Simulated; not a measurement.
**Geometry relaxation of Sn8O (part 2 of 2)**

Continued. System: Sn8O (slab, 9 atoms in the cell). Method: DFT PBEsol, scalar-relativistic, plane waves, PAW, no spin polarisation; cutoff 420 eV, 6×5×1 k-mesh, Gaussian smearing of 0.1 eV. The structure derives from an entry of the Crystallography Open Database. The input holds or restrains some coordinates. It belongs to a series of runs on one base structure; here: O over the place (0/6, 4/6) of the surface cell, its height relaxed.

Geometry of the input (Å; fractional positions):
```
4.6256  0.0000  0.0000
0.0000  6.5416  0.0000
0.0000  0.0000  25.9384
Sn 0.5000  0.0000  0.3277
Sn 0.0000  0.2500  0.3277
Sn 0.0000  0.5000  0.4169
Sn 0.5000  0.7500  0.4169
Sn 0.5000  -0.0008  0.5078
Sn 0.0000  0.2508  0.5078
Sn 0.0000  0.5006  0.5966
Sn 0.5000  0.7494  0.5966
O  0.0000  1.1673  0.5843
```

```
WARN: The output density's exchange-correlation potential varies sharply where the density is thin. Do not read a vacuum level from v_tot or v_xc, or from such a field of the output density. On a cell that repeats whose density bears no net charge and no dipole along the vacuum's axis use v_es (v_loc + v_h of the components); under efield.dipole_correction with no amplitude use v_es + v_field, which holds any external_charges[].barrier, or the levels of the report's work_function block, which leave it out; under a non-zero efield.amplitude the vacuum is tilted and has no level; on a cell that repeats and bears such a dipole with no correction it is tilted too, and efield.dipole_correction with no amplitude gives each side of its ramp a level where efield: is served; in a cell that repeats whose density bears a net charge (total_charge, or a fill off its count) it is curved and has none; of a slab under crystal.periodic whose density bears no net charge use v_es, which has a level on each side, short of where the two are joined; of another it falls or rises all the way out and has none; of a slab beside external_charges read slab_vacuum_level instead, which it has where they leave it neutral. The grid or the basis barely resolves most such structure, and the values can differ between equally converged runs; as a rule a tighter scf.convergence.dr2_threshold does not remove it. Where the density itself ripples (under the LDA too) a higher basis.ecutwfc lessens it. The files hold the spikes' plane waves up to the density's cutoff. Files: v_tot_of_output_density and the like, and their columns of v_z.tsv (output.write_potential); v_xc_of_output_density and the like, and their columns of v_comp_z.tsv (output.write_potential_components). Measured: with its Gaussian average of σ = 0.25 Å subtracted twice, the exchange-correlation potential is over 0.1 eV at 52 of the grid points where the equally averaged density (valence and model cores) is under 1e-3 e/Å³, and 0.175 eV at the most among them, at an averaged density of 9.8e-4 e/Å³. The input density's (outcome.potential() and, of a run that writes arrays, v_tot and v_xc) is over 0.1 eV, so measured, at 52 points of its own thin density, 0.175 eV at the most. See output.write_potential in the manual, Limitations
SCF converged after 5 iterations
Free energy (F): -48154.188770 eV
Harris-Foulkes:  -48154.188770 eV  (|F-HF|=2.40e-8)
Internal energy: -48154.169194 eV  (E = F + TS)
E sigma→0 (E₀):  -48154.178982 eV
Entropy (-TS):   -0.019576 eV (-2.175 meV/atom)
Fermi energy:    -0.212349 eV
Dipole field:    D = -0.005226 V/Å  (p = -0.022668 e·Å, saw-weighted, corrected)
Work function:   Φ+ = 4.4559 eV   Φ− = 4.3203 eV
Levels:          The Fermi level and band energies are counted from a zero that moves with the ramp; work functions are not
--- Per-component energies (eV) ---
  E_band       = -1901.170807
  E_kinetic    = 1665.871418
  E_local      = -84619.869357  (includes V_loc(G=0)·N_el)
  E_nonlocal   = -195.117175
  E_hartree    = 42491.827385
  E_xc         = -3100.554046
  E_vxc        = -860.510144  (∫ρ·V_xc dr)
  E_paw        = -32673.922761  (= ΣΔE_a)
  E_vpaw       = -2875.308502  (= ΣTr[D̂ρ^β])
  E_aug_tail   = 0.002310  (compensation charges beyond the density's cutoff)
  E_efield     = 0.000059  (sawtooth field / dipole correction)
  E_vefield    = 0.103165  (∫n·V_field dr)
  E_ewald      = 28275.278967
  E_core_change = 2.314006  (= ΣΔE_core)
  E_smearing   = -0.019576  (= −TS)
  E_closure    = -0.000000  (closes the sum)
  Σ components = -48154.188770   (vs F -48154.188770, Δ=0.00e0)
--- Forces (eV/Å), atoms counted from 1 ---
  atom   1  Sn     0.00000000     0.04814967     0.15987059
  atom   2  Sn     0.00000000     0.03624664    -0.10457565
  atom   3  Sn     0.00000000    -0.06524793    -0.15791607
  atom   4  Sn     0.00000000     0.15953045    -0.00048547
  atom   5  Sn     0.00000000    -0.04401439    -0.42149280
  atom   6  Sn     0.00000000    -0.95912140     0.17403615
  atom   7  Sn     0.00000000    -1.03430260    -0.02852331
  atom   8  Sn     0.00000000    -0.03128591     0.37900833
  atom   9  O      0.00000000     1.89004637     0.00006256
  max |Σ_I F_I| component: 1.57e-5 eV/Å
--- Band table (eV; the first three rows and the last of 12) ---
  k-point 0: bands = ["-21.8085", "-21.7544", "-21.6824", "-21.6515", "-21.6472", "-21.6404", "-21.6277", "-21.5970", "-21.5895", "-21.5754", "-21.5486", "-21.5370", "-21.5210", "-21.5061", "-21.4902", "-21.4873", "-21.4507", "-21.4450", "-21.4041", "-21.3884", "-21.3808", "-21.3654", "-21.3557", "-21.3519", "-21.3355", "-21.3258", "-21.3021", "-21.3007", "-21.2609", "-21.2565", "-21.2452", "-21.2422", "-21.2198", "-21.2106", "-21.1894", "-21.1868", "-21.1674", "-21.1652", "-21.1367", "-21.0699", "-17.2564", "-10.0318", "-9.1793", "-8.4038", "-7.7298", "-7.0857", "-6.1332", "-4.5408", "-3.7028", "-3.0207", "-2.8101", "-2.5870", "-1.8101", "-1.8034", "-1.4778", "-1.2861", "-0.7702", "-0.6468", "-0.0935", "0.0251", "0.9009", "1.0909", "1.2217", "1.6898", "1.7133", "1.9525", "2.5639", "2.5817", "3.5436", "3.5576", "3.7744"]
  k-point 1: bands = ["-21.8087", "-21.7526", "-21.6802", "-21.6489", "-21.6465", "-21.6394", "-21.6254", "-21.5973", "-21.5913", "-21.5781", "-21.5557", "-21.5360", "-21.5286", "-21.5081", "-21.4939", "-21.4734", "-21.4673", "-21.4412", "-21.4009", "-21.3823", "-21.3795", "-21.3694", "-21.3685", "-21.3439", "-21.3286", "-21.3200", "-21.3035", "-21.2950", "-21.2699", "-21.2532", "-21.2381", "-21.2342", "-21.2176", "-21.2117", "-21.1964", "-21.1905", "-21.1691", "-21.1641", "-21.1403", "-21.0714", "-17.2563", "-9.9212", "-9.1406", "-8.5157", "-8.3042", "-6.4372", "-5.9559", "-4.7749", "-3.7816", "-3.0144", "-2.9579", "-2.3537", "-2.0322", "-1.7127", "-1.3903", "-0.9309", "-0.9017", "-0.6925", "-0.1918", "0.0629", "0.4309", "1.0955", "1.2807", "1.4986", "1.7668", "2.0061", "2.7483", "2.9697", "3.5213", "3.6112", "3.8950"]
  k-point 2: bands = ["-21.8089", "-21.7496", "-21.6767", "-21.6452", "-21.6432", "-21.6380", "-21.6218", "-21.5965", "-21.5964", "-21.5813", "-21.5681", "-21.5425", "-21.5292", "-21.5014", "-21.4954", "-21.4902", "-21.4742", "-21.4234", "-21.3994", "-21.3862", "-21.3844", "-21.3798", "-21.3561", "-21.3379", "-21.3229", "-21.3166", "-21.3052", "-21.2887", "-21.2683", "-21.2518", "-21.2280", "-21.2249", "-21.2150", "-21.2078", "-21.2077", "-21.1985", "-21.1788", "-21.1579", "-21.1486", "-21.0738", "-17.2562", "-9.6050", "-9.1137", "-8.9323", "-8.6786", "-5.7867", "-5.4659", "-5.0572", "-4.3363", "-3.0635", "-2.8388", "-2.6259", "-1.5501", "-1.4623", "-1.1775", "-1.1309", "-0.9386", "-0.5427", "-0.3929", "-0.1733", "0.1174", "0.8139", "1.2674", "1.5600", "1.7366", "2.2236", "3.0506", "3.4297", "3.6234", "3.7823", "3.8167"]
  k-point 11: bands = ["-21.8103", "-21.7617", "-21.6738", "-21.6643", "-21.6594", "-21.6376", "-21.6324", "-21.6102", "-21.6030", "-21.5609", "-21.5339", "-21.5122", "-21.4906", "-21.4852", "-21.4755", "-21.4586", "-21.4446", "-21.4240", "-21.4070", "-21.4057", "-21.3906", "-21.3820", "-21.3647", "-21.3484", "-21.3359", "-21.3202", "-21.3064", "-21.2950", "-21.2840", "-21.2799", "-21.2574", "-21.2473", "-21.2361", "-21.2197", "-21.1964", "-21.1779", "-21.1684", "-21.1637", "-21.0890", "-21.0887", "-17.2346", "-8.5346", "-8.4716", "-7.7220", "-7.6223", "-6.9707", "-6.6864", "-6.3338", "-6.2379", "-3.4492", "-3.3158", "-3.2227", "-2.4894", "-2.4065", "-1.8373", "-1.6027", "-1.4119", "-0.9882", "-0.4949", "0.1345", "0.1417", "0.7636", "1.7764", "1.8425", "2.7250", "2.8730", "3.2600", "3.5900", "4.0395", "4.3251", "4.3515"]
--- Relaxed structure (4 steps of the walk, 4 accepted, 0 SCFs on fresh bases) ---
  F+E_penalty+E_count = -48154.18876982 eV   max|allowed force component| = 6.256e-5 eV/Å
  atoms:
    - { symbol: Sn, position: [0.5, 0.0, 0.32769984369999994] }
    - { symbol: Sn, position: [0.0, 0.25, 0.32769984369999994] }
    - { symbol: Sn, position: [0.0, 0.5, 0.41686466599999994] }
    - { symbol: Sn, position: [0.5, 0.75, 0.41686466599999994] }
    - { symbol: Sn, position: [0.5, -0.0008212281, 0.5077593929999998] }
    - { symbol: Sn, position: [0.0, 0.2508212281, 0.5077593929999998] }
    - { symbol: Sn, position: [0.0, 0.5006201598, 0.5966396218999999] }
    - { symbol: Sn, position: [0.5, 0.7493798402, 0.5966396218999999] }
    - { symbol: O, position: [0.0, 1.1672868265, 0.5875382307624489] }
```

### Trajectory as extended XYZ (Å, eV, eV/Å), 4 frames, from step=1 to step=4
```
9
Lattice="4.6256 0.0000 0.0000 0.0000 6.5416 0.0000 0.0000 0.0000 25.9384" Properties=species:S:1:pos:R:3:forces:R:3 step=1 energy=-48154.15984
Sn    2.3128    0.0000    8.5000    0.0000   0.0533   0.1865
Sn    0.0000    1.6354    8.5000    0.0000   0.0411  -0.1443
Sn    0.0000    3.2708   10.8128    0.0000  -0.0773  -0.1348
Sn    2.3128    4.9062   10.8128    0.0000   0.1601  -0.0002
Sn    2.3128   -0.0054   13.1705    0.0000  -0.0925  -0.5131
Sn    0.0000    1.6408   13.1705    0.0000  -0.7950  -0.4886
Sn    0.0000    3.2748   15.4759    0.0000  -0.8763  -0.0491
Sn    2.3128    4.9021   15.4759    0.0000  -0.0714   0.4034
O     0.0000    7.6359   15.1559    0.0000   1.6581   0.7402
9
Lattice="4.6256 0.0000 0.0000 0.0000 6.5416 0.0000 0.0000 0.0000 25.9384" Properties=species:S:1:pos:R:3:forces:R:3 step=2 energy=-48154.18331
Sn    2.3128    0.0000    8.5000    0.0000   0.0502   0.1721
Sn    0.0000    1.6354    8.5000    0.0000   0.0385  -0.1223
Sn    0.0000    3.2708   10.8128    0.0000  -0.0705  -0.1480
Sn    2.3128    4.9062   10.8128    0.0000   0.1600  -0.0007
Sn    2.3128   -0.0054   13.1705    0.0000  -0.0641  -0.4625
Sn    0.0000    1.6408   13.1705    0.0000  -0.8988  -0.0852
Sn    0.0000    3.2748   15.4759    0.0000  -0.9624  -0.0417
Sn    2.3128    4.9021   15.4759    0.0000  -0.0499   0.3904
O     0.0000    7.6359   15.2019    0.0000   1.7974   0.2975
9
Lattice="4.6256 0.0000 0.0000 0.0000 6.5416 0.0000 0.0000 0.0000 25.9384" Properties=species:S:1:pos:R:3:forces:R:3 step=3 energy=-48154.18871
Sn    2.3128    0.0000    8.5000    0.0000   0.0484   0.1612
Sn    0.0000    1.6354    8.5000    0.0000   0.0365  -0.1065
Sn    0.0000    3.2708   10.8128    0.0000  -0.0658  -0.1569
Sn    2.3128    4.9062   10.8128    0.0000   0.1596  -0.0005
Sn    2.3128   -0.0054   13.1705    0.0000  -0.0460  -0.4260
Sn    0.0000    1.6408   13.1705    0.0000  -0.9535   0.1484
Sn    0.0000    3.2748   15.4759    0.0000  -1.0264  -0.0301
Sn    2.3128    4.9021   15.4759    0.0000  -0.0334   0.3804
O     0.0000    7.6359   15.2356    0.0000   1.8806   0.0300
9
Lattice="4.6256 0.0000 0.0000 0.0000 6.5416 0.0000 0.0000 0.0000 25.9384" Properties=species:S:1:pos:R:3:forces:R:3 step=4 energy=-48154.18877
Sn    2.3128    0.0000    8.5000    0.0000   0.0481   0.1599
Sn    0.0000    1.6354    8.5000    0.0000   0.0362  -0.1046
Sn    0.0000    3.2708   10.8128    0.0000  -0.0652  -0.1579
Sn    2.3128    4.9062   10.8128    0.0000   0.1595  -0.0005
Sn    2.3128   -0.0054   13.1705    0.0000  -0.0440  -0.4215
Sn    0.0000    1.6408   13.1705    0.0000  -0.9591   0.1740
Sn    0.0000    3.2748   15.4759    0.0000  -1.0343  -0.0285
Sn    2.3128    4.9021   15.4759    0.0000  -0.0313   0.3790
O     0.0000    7.6359   15.2398    0.0000   1.8900   0.0001
```

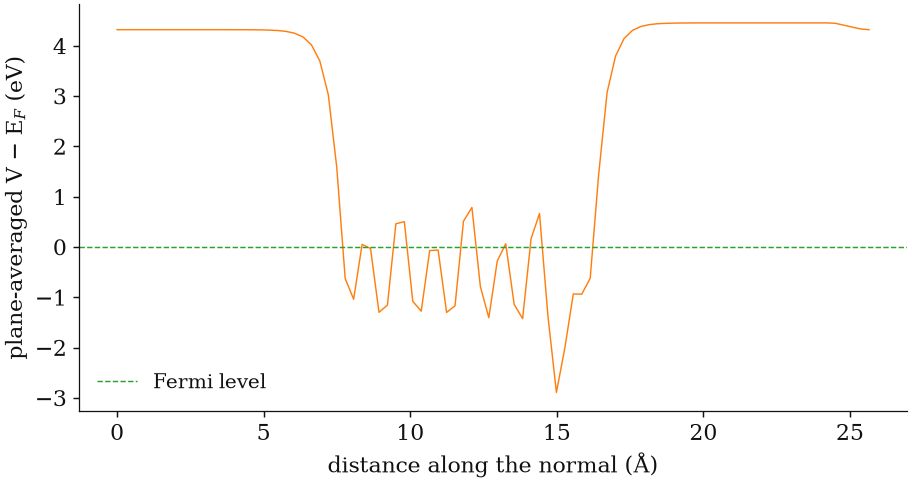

**Figure 1.** Plane average of the electrostatic potential energy of an electron across the cell, from the Fermi level. The vacuum level lies 4.46 eV above the Fermi level on the upper side and 4.32 eV on the lower.

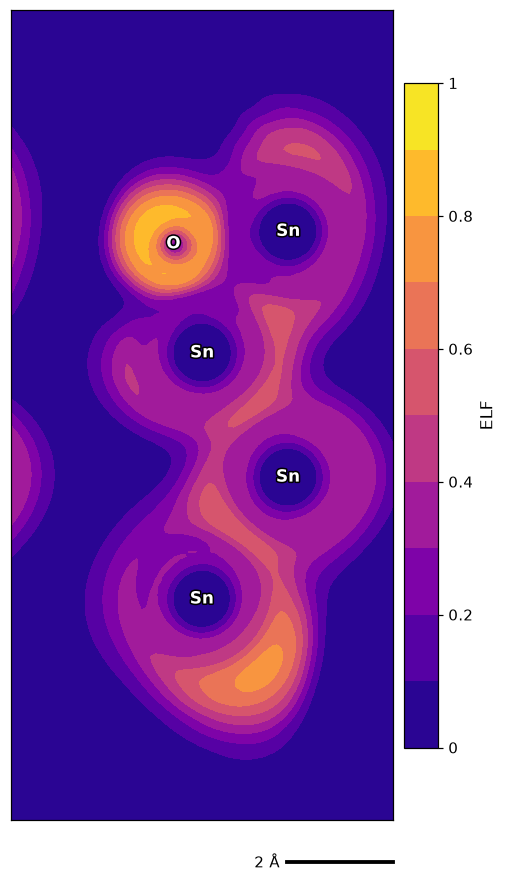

**Figure 2.** Electron localisation function on the (100) plane of the calculation cell, a cut from vacuum to vacuum. The section cuts through Sn and O sites. Sn–O (2.14 Å): the ELF is about 0.25 at the midpoint (a polar contact without a shared pair, in a metal). Sn–Sn (2.83 Å): the ELF is about 0.55 at the midpoint (no shared electron pair). Sn–O (2.19 Å): the ELF is about 0.25 at the midpoint; no shared pair; the contact is polar. Sn–Sn (2.87 Å): the ELF is about 0.55 at the midpoint (no localised pair between them). The plotted fields are those of the smooth pseudo-waves, so they aren't physical inside the PAW spheres.

### Summary

- outcome: converged under the restraints of the input
- electrons treated: 118
- free energy: −48154.1888 eV
- work function, top face: 4.46 eV
- work function, bottom face: 4.32 eV
- Fermi energy: −0.212 eV
- gap on the k-point mesh: none (metallic)
- final volume: 784.86 Å³
- work function (upper face): 4.46 eV
- largest force (length of the vector) at the end, held atoms and coordinates included: 1.890 eV/Å
- wall time: 3.4 min (CPU time 6.6 min)
- peak memory: 1.3 GiB

Warnings of the run: the exchange-correlation potential is rough where the density is thin.

Hardware used: 2 threads of Intel Xeon Platinum 8259CL (Skylake/Cascade Lake). The host was shared, and the program was a development build.
